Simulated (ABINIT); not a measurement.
# BN (F-43m) in ABINIT: convergence with cutoff

Aim: find how far cutoff must go before the results for BN settle, at LDA. This setting moves, with any that are tied to it; all else stays.

Everything below comes from runs of ABINIT 10.8.3 (patched build). Logs are shortened: lines on timing, memory, paths and dates and some standing lists are left out, and cuts for length are marked. The log counts tension as positive stress, the text compression.

### 1 Starting point

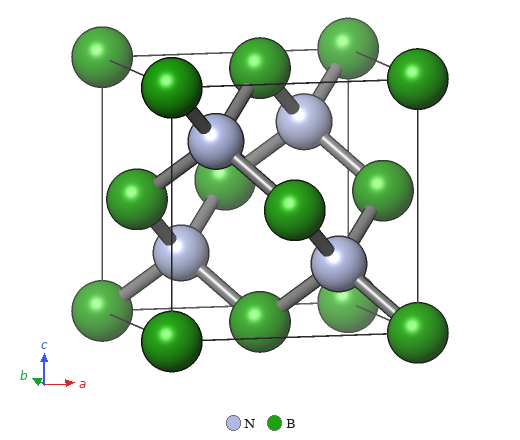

The structure, seen slightly off an axis (nitrogen light blue, boron green).

The cell is a database's computed one.

### 2 With cutoff 10.5 Ha

run.abi

```
# Pseudopotentials
pp_dirpath "./"
pseudos "N.LDA_PW-JTH.xml, B.LDA_PW-JTH.xml"

# Structure
acell 3*1.0 Angstrom
rprim
     0.0000000000     1.8130010000     1.8130010000
     1.8130010000     0.0000000000     1.8130010000
     1.8130010000     1.8130010000     0.0000000000
ntypat 2
znucl 7 5
natom 2
typat 1 2
xred
     0.2500000000     0.2500000000     0.2500000000
     0.0000000000     0.0000000000     0.0000000000

# Plane-wave basis
ecut 10.5
pawecutdg 63.6

# k points
kptopt 1
ngkpt 13 13 13
nshiftk 1
shiftk 0.0 0.0 0.0

# Exchange and correlation
ixc 7

# Bands and occupations
nband 8
occopt 6
tsmear 0.1 eV

# SCF cycle
nstep 100
tolvrs 1.0e-9

# Output
iomode 3
prtwf 0
prtden 0
prteig 0
prtebands 0
```

Potentials or basis: JTH PAW LDA v2.0.

The run is started by

```
$ abinit run.abi > log 2>&1
```

run.abo:

```text
.Version 10.8.3 of ABINIT
 Symmetries : space group F-4 3 m (#216); Bravais cF (face-center cubic)
================================================================================
 Values of the parameters that define the memory need of the present run
     intxc =       0    ionmov =       0      iscf =      17    lmnmax =       8
     lnmax =       4     mgfft =      16  mpssoang =       2    mqgrid =    3001
     natom =       2  nloc_mem =       2    nspden =       1   nspinor =       1
    nsppol =       1      nsym =      24    n1xccc =       1    ntypat =       2
    occopt =       6   xclevel =       1
       mpw =         138          nfft =        4096          nkpt =          84
 PAW method is used; the additional fine FFT grid is defined by:
   mgfftf=        36    nfftf =     46656
================================================================================
================================================================================

--------------------------------------------------------------------------------
------------- Echo of variables that govern the present computation ------------
--------------------------------------------------------------------------------
 -outvars: echo values of preprocessed input variables --------
            acell      1.8897261259E+00  1.8897261259E+00  1.8897261259E+00 Bohr
              amu      1.40067400E+01  1.08110000E+01
             ecut      1.05000000E+01 Hartree
                       outvar_i_n : Printing only first  50 k-points.
              ixc           7
                       outvar_i_n : Printing only first  50 k-points.
         kptrlatt       13    0    0      0   13    0      0    0   13
          kptrlen      6.29876290E+01
            natom           2
            nband           8
            ngfft          16      16      16
          ngfftdg          36      36      36
             nkpt          84
            nstep         100
             nsym          24
           ntypat           2
                       prtocc : prtvol=0, do not print more k-points.
           occopt           6
        pawecutdg      6.36000000E+01 Hartree
           prtden           0
        prtebands           0
           prteig           0
            prtwf           0
            rprim      0.0000000000E+00  1.8130010000E+00  1.8130010000E+00
                       1.8130010000E+00  0.0000000000E+00  1.8130010000E+00
                       1.8130010000E+00  1.8130010000E+00  0.0000000000E+00
          spgroup         216
           tolvrs      1.00000000E-09
           tsmear      3.67493222E-03 Hartree
            typat      1  2
           useylm           1
                       outvars : Printing only first  50 k-points.
           xangst      9.0650050000E-01  9.0650050000E-01  9.0650050000E-01
                       0.0000000000E+00  0.0000000000E+00  0.0000000000E+00
            xcart      1.7130376780E+00  1.7130376780E+00  1.7130376780E+00
                       0.0000000000E+00  0.0000000000E+00  0.0000000000E+00
             xred      2.5000000000E-01  2.5000000000E-01  2.5000000000E-01
                       0.0000000000E+00  0.0000000000E+00  0.0000000000E+00
            znucl        7.00000    5.00000

================================================================================

 chkinp: Checking input parameters for consistency.

================================================================================
== DATASET  1 ==================================================================

--- !DatasetInfo
iteration_state: {dtset: 1, }
dimensions: {natom: 2, nkpt: 84, mband: 8, nsppol: 1, nspinor: 1, nspden: 1, mpw: 138, }
cutoff_energies: {ecut:  10.5, pawecutdg:  63.6, }
electrons: {nelect:   8.00000000E+00, charge:   0.00000000E+00, occopt:   6.00000000E+00, tsmear:   3.67493222E-03, }
meta: {optdriver: 0, ionmov: 0, optcell: 0, iscf: 17, paral_kgb: 0, }
...

 Exchange-correlation functional for the present dataset will be:
  LDA: Perdew-Wang 92 LSD fit to Ceperley-Alder data - ixc=7
  J.P.Perdew and Y.Wang, PRB 45, 13244 (1992)
[... 86 lines left out ...]
- [  3.67350196E-03,   0.00000000E+00,   0.00000000E+00, ]
- [  0.00000000E+00,   3.67350196E-03,   0.00000000E+00, ]
- [  0.00000000E+00,   0.00000000E+00,   3.67350196E-03, ]
pressure_GPa:  -1.0808E+02
xred      :
- [  2.5000E-01,   2.5000E-01,   2.5000E-01,  N]
- [  0.0000E+00,   0.0000E+00,   0.0000E+00,  B]
cartesian_forces: # hartree/bohr
- [ -6.14005491E-30,  -1.10520988E-29,   8.59607687E-30, ]
- [  6.14005491E-30,   1.10520988E-29,  -8.59607687E-30, ]
force_length_stats: {min:   1.52886134E-29, max:   1.52886134E-29, mean:   1.52886134E-29, }
...

 Integrated electronic density in atomic spheres:
 ------------------------------------------------
 Atom  Sphere_radius  Integrated_density
    1        1.20497          2.59048935
    2        1.70617          2.07780900

================================================================================

 ----iterations are completed or convergence reached----

 Mean square residual over all n,k,spin=   25.865E-13; max=  15.948E-10
 reduced coordinates (array xred) for    2 atoms
       0.250000000000      0.250000000000      0.250000000000
       0.000000000000      0.000000000000      0.000000000000
 rms dE/dt=  4.5052E-29; max dE/dt=  1.0097E-28; dE/dt below (all hartree)
    1       0.000000000000     -0.000000000000      0.000000000000
    2       0.000000000000      0.000000000000     -0.000000000000

 cartesian coordinates (angstrom) at end:
    1      0.90650050000000     0.90650050000000     0.90650050000000
    2      0.00000000000000     0.00000000000000     0.00000000000000

 cartesian forces (hartree/bohr) at end:
    1     -0.00000000000000    -0.00000000000000     0.00000000000000
    2      0.00000000000000     0.00000000000000    -0.00000000000000
 frms,max,avg= 8.8268851E-30 1.1052099E-29   0.000E+00  0.000E+00  0.000E+00 h/b

 cartesian forces (eV/Angstrom) at end:
    1     -0.00000000000000    -0.00000000000000     0.00000000000000
    2      0.00000000000000     0.00000000000000    -0.00000000000000
 frms,max,avg= 4.5389668E-28 5.6832177E-28   0.000E+00  0.000E+00  0.000E+00 e/A
 length scales=  1.889726125908  1.889726125908  1.889726125908 bohr
              =  1.000000000000  1.000000000000  1.000000000000 angstroms
 Fermi (or HOMO) energy (hartree) =   0.46559   Average Vxc (hartree)=  -0.48085
 Eigenvalues (hartree) for nkpt=  84  k points:
 kpt#   1, nband=  8, wtk=  0.00046, kpt=  0.0000  0.0000  0.0000 (reduced coord)
  -0.43683    0.31606    0.31606    0.31606    0.63154    0.63154    0.63154    0.66951
      occupation numbers for kpt#   1
   2.00000    2.00000    2.00000    2.00000    0.00000    0.00000    0.00000    0.00000
 prteigrs : prtvol=0 or 1, do not print more k-points.

--- !EnergyTerms
iteration_state     : {dtset: 1, }
comment             : Components of total free energy in Hartree
kinetic             :  7.69925066539900E+00
hartree             :  1.68519758032427E+00
xc                  : -3.89160630705030E+00
Ewald energy        : -1.31304313918359E+01
psp_core            :  7.03456956240618E-01
local_psp           : -7.34784393017840E+00
PAW spherical_terms :  1.38932137056100E+00
internal            : -1.28926550565397E+01
'-kT*entropy'       :  5.81891187445948E-07
total_energy        : -1.28926544746485E+01
total_energy_eV     : -3.50827000645636E+02
...

--- !EnergyTermsDC
iteration_state     : {dtset: 1, }
comment             : '"Double-counting" decomposition of free energy'
band_energy         :  1.72284512812696E-01
Ewald energy        : -1.31304313918359E+01
psp_core            :  7.03456956240618E-01
xc_dc               : -8.75366991938361E-01
PAW spherical_terms :  2.37399596962296E-01
internal            : -1.28926573177587E+01
'-kT*entropy'       :  5.81891187445948E-07
total_energy_dc     : -1.28926567358675E+01
total_energy_dc_eV  : -3.50827062176539E+02
...

--- !EnergyTermsWithPAWCore
iteration_state     : {dtset: 1, }
comment             : 'Components of total free energy, including PAW core contributions'
Total energy        : -7.89958100551346E+01
Total energy DC     : -7.89958123163536E+01
Total energy (eV)   : -2.14958549922442E+03
Total energy DC (eV): -2.14958556075532E+03
...

 Cartesian components of stress tensor (hartree/bohr^3)
  sigma(1 1)=  3.67350196E-03  sigma(3 2)=  0.00000000E+00
  sigma(2 2)=  3.67350196E-03  sigma(3 1)=  0.00000000E+00
  sigma(3 3)=  3.67350196E-03  sigma(2 1)=  0.00000000E+00

-Cartesian components of stress tensor (GPa)         [Pressure= -1.0808E+02 GPa]
- sigma(1 1)=  1.08078159E+02  sigma(3 2)=  0.00000000E+00
- sigma(2 2)=  1.08078159E+02  sigma(3 1)=  0.00000000E+00
- sigma(3 3)=  1.08078159E+02  sigma(2 1)=  0.00000000E+00

== END DATASET(S) ==============================================================
================================================================================

 -outvars: echo values of variables after computation  --------
            acell      1.8897261259E+00  1.8897261259E+00  1.8897261259E+00 Bohr
           etotal     -1.2892656736E+01
            fcart     -6.1400549083E-30 -1.1052098835E-29  8.5960768717E-30
                       6.1400549083E-30  1.1052098835E-29 -8.5960768717E-30
            rprim      0.0000000000E+00  1.8130010000E+00  1.8130010000E+00
                       1.8130010000E+00  0.0000000000E+00  1.8130010000E+00
                       1.8130010000E+00  1.8130010000E+00  0.0000000000E+00
           strten      3.6735019637E-03  3.6735019637E-03  3.6735019637E-03
                       0.0000000000E+00  0.0000000000E+00  0.0000000000E+00
           xangst      9.0650050000E-01  9.0650050000E-01  9.0650050000E-01
                       0.0000000000E+00  0.0000000000E+00  0.0000000000E+00
             xred      2.5000000000E-01  2.5000000000E-01  2.5000000000E-01
                       0.0000000000E+00  0.0000000000E+00  0.0000000000E+00
 Calculation completed.
```

It took 3.4 s on 1 thread of Arm Neoverse V1, shared host; peak memory 0.06 GiB.

Results:

| Property | Result |
| --- | --- |
| Free energy | -350.8271 eV |
| Band gap on the k mesh | 4.15 eV, indirect (least direct gap 8.58 eV) |
| Valence electrons inside the program's atomic spheres | N 2.59; B 2.08 |

### 3 With cutoff 13 Ha

Edit run.abi of step 2 so:

```diff
@@ -19,3 +19,3 @@
 # Plane-wave basis
-ecut 10.5
+ecut 13.0
 pawecutdg 63.6
```

Potentials or basis: JTH PAW LDA v2.0.

The run is started by

```
$ abinit run.abi > log 2>&1
```

Wall time 3.7 s (1 thread of Arm Neoverse V1, shared host); peak memory 0.06 GiB.

It converged, with:

```
Free energy                                           : -352.6555 eV
Band gap on the k mesh                                : 4.24 eV, indirect (least direct gap 8.56 eV)
Valence electrons inside the program's atomic spheres : N 2.64; B 2.07
```

### 4 With cutoff 15.5 Ha

Edit run.abi of step 3 so:

```diff
@@ -19,3 +19,3 @@
 # Plane-wave basis
-ecut 13.0
+ecut 15.5
 pawecutdg 63.6
```

The run is started by

```
$ abinit run.abi > log 2>&1
```

Wall time 4.9 s (1 thread of Arm Neoverse V1, shared host); peak memory 0.07 GiB.

Results (log left out):

- Free energy: -353.5875 eV
- Band gap on the k mesh: 4.43 eV, indirect (least direct gap 8.67 eV)
- Valence electrons inside the program's atomic spheres: N 2.66; B 2.06

### 5 With cutoff 18 Ha

Edit run.abi of step 4 so:

```diff
@@ -19,3 +19,3 @@
 # Plane-wave basis
-ecut 15.5
+ecut 18.0
 pawecutdg 63.6
```

The run is started by

```
$ abinit run.abi > log 2>&1
```

It took 5.3 s on 1 thread of Arm Neoverse V1, shared host; peak memory 0.07 GiB.

It converged, with:

- Free energy: -353.9671 eV
- Band gap on the k mesh: 4.39 eV, indirect (least direct gap 8.62 eV)
- Valence electrons inside the program's atomic spheres: N 2.66; B 2.06

### 6 With cutoff 22 Ha

Edit run.abi of step 5 so:

```diff
@@ -19,3 +19,3 @@
 # Plane-wave basis
-ecut 18.0
+ecut 22.0
 pawecutdg 63.6
```

Potentials or basis: JTH PAW LDA v2.0.

The run is started by

```
$ abinit run.abi > log 2>&1
```

It took 9.6 s on 1 thread of Arm Neoverse V1, shared host; peak memory 0.07 GiB.

It converged, with:

```
Free energy                                           : -354.1414 eV
Band gap on the k mesh                                : 4.41 eV, indirect (least direct gap 8.63 eV)
Valence electrons inside the program's atomic spheres : N 2.66; B 2.06
```

### 7 With cutoff 26 Ha

Edit run.abi of step 6 so:

```diff
@@ -19,3 +19,3 @@
 # Plane-wave basis
-ecut 22.0
+ecut 26.0
 pawecutdg 63.6
```

The run is started by

```
$ abinit run.abi > log 2>&1
```

It took 9.7 s on 1 thread of Arm Neoverse V1, shared host; peak memory 0.08 GiB.

Results (log left out):

| Quantity | Value |
| --- | --- |
| Free energy | -354.1672 eV |
| Pressure | -14.3 GPa |
| Band gap on the k mesh | 4.41 eV, indirect (least direct gap 8.63 eV) |
| Valence electrons inside the program's atomic spheres | N 2.66; B 2.06 |

### 8 With cutoff 30 Ha

Edit run.abi of step 7 so:

```diff
@@ -19,3 +19,3 @@
 # Plane-wave basis
-ecut 26.0
+ecut 30.0
 pawecutdg 63.6
```

The run is started by

```
$ abinit run.abi > log 2>&1
```

It took 10 s on 1 thread of Arm Neoverse V1, shared host; peak memory 0.08 GiB.

It converged, with:

```
Free energy                                           : -354.1684 eV
Pressure                                              : -14.3 GPa
Band gap on the k mesh                                : 4.41 eV, indirect (least direct gap 8.63 eV)
Valence electrons inside the program's atomic spheres : N 2.66; B 2.06
```

### 9 With cutoff 35 Ha

Edit run.abi of step 8 so:

```diff
@@ -19,3 +19,3 @@
 # Plane-wave basis
-ecut 30.0
+ecut 35.0
 pawecutdg 63.6
```

Potentials or basis: JTH PAW LDA v2.0.

The run is started by

```
$ abinit run.abi > log 2>&1
```

Run time: 14 s. Hardware: 1 thread of Arm Neoverse V1, shared host; peak memory 0.07 GiB.

Results (log left out):

- Free energy: -354.1739 eV
- Pressure: -14.7 GPa
- Band gap on the k mesh: 4.41 eV, indirect (least direct gap 8.63 eV)
- Valence electrons inside the program's atomic spheres: N 2.66; B 2.06

### 10 With cutoff 41.5 Ha

Edit run.abi of step 9 so:

```diff
@@ -19,3 +19,3 @@
 # Plane-wave basis
-ecut 35.0
+ecut 41.5
 pawecutdg 63.6
```

The run is started by

```
$ abinit run.abi > log 2>&1
```

Wall time 19 s (1 thread of Arm Neoverse V1, shared host); peak memory 0.09 GiB.

It converged, with:

```yaml
Free_energy: -354.1821 eV
Pressure: -14.6 GPa
Band_gap_on_the_k_mesh: 4.41 eV, indirect (least direct gap 8.63 eV)
Valence_electrons_inside_the_program's_atomic_spheres: N 2.66; B 2.06
```

### 11 The series at a glance

| cutoff | energy less the tightest run (meV/atom) | gap on the mesh (eV) | SCF cycles | CPU time (s) | peak memory (GiB) |
| --- | --- | --- | --- | --- | --- |
| 10.5 Ha | 1677.53 | 4.153 | 10 | 3.4 | 0.06 |
| 13 Ha | 763.29 | 4.236 | 10 | 3.6 | 0.06 |
| 15.5 Ha | 297.33 | 4.426 | 10 | 4.9 | 0.07 |
| 18 Ha | 107.51 | 4.391 | 9 | 5.3 | 0.07 |
| 22 Ha | 20.38 | 4.413 | 11 | 9.6 | 0.07 |
| 26 Ha | 7.45 | 4.411 | 10 | 9.6 | 0.08 |
| 30 Ha | 6.86 | 4.411 | 10 | 10 | 0.08 |
| 35 Ha | 4.11 | 4.413 | 10 | 14 | 0.07 |
| 41.5 Ha | 0.00 | 4.413 | 10 | 19 | 0.09 |

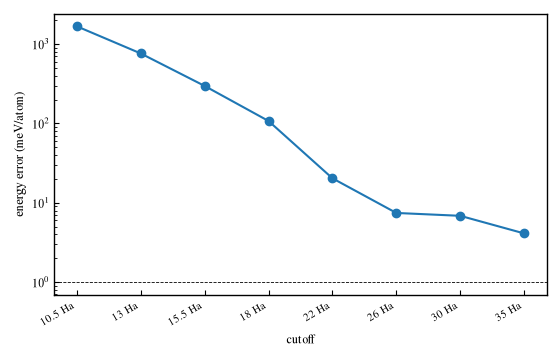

Size of the energy error against the tightest run, which is left out; errors under 0.01 meV/atom are drawn at 0.01, and the dashed line marks 1 meV/atom.

Against the tightest run, the gap on the mesh stays within 0.01 eV from 22 Ha on. Not settled before the last step: the energy (to 1 meV/atom). The tightest run that finished is the yardstick and may itself not be fully converged.

Caveats: an odd mesh through Γ misses points on the zone boundary, where band edges often lie.
